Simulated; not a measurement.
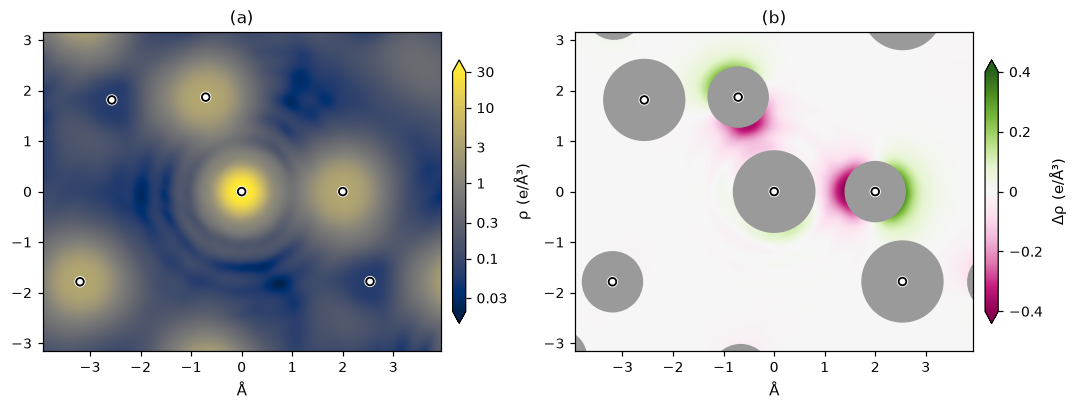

A point defect in Al3GaN4, in a 64-site supercell (relaxed): (a) valence pseudo-density and (b) its difference from the perfect crystal, on a plane through the defect site (centre) and two of its neighbours; periodic copies of the defect may show near the edges. Circles mark nuclei; grey discs cover the cores in (b).

Host space group Pm; k mesh 2×2×1, Gaussian smearing of 0.05 eV; spin-polarised. The host cell comes from a database of computed structures, not from a measurement. Periodic copies of the defect are only 8.0 Å apart, so its states may overlap. The defect started at one place with small seeded moments; other sites and spin states weren't tried.

Computed with an electronic-structure code, DFT PBE, scalar-relativistic, plane waves, PAW.

Which defect is it: an aluminium vacancy, interstitial H or Zn on a gallium site?

Answer. Zn on a gallium site: the site holds an atom whose density differs from that of its host twins. Counted by group (filled d shells left out), the cell holds 1 valence electron fewer than the perfect one, and a moment of 0.5 μB.

Run times: 3.6 min (neutral defect) and 13 s (perfect supercell), on 8 threads of Arm Neoverse N1, with other jobs on the host.
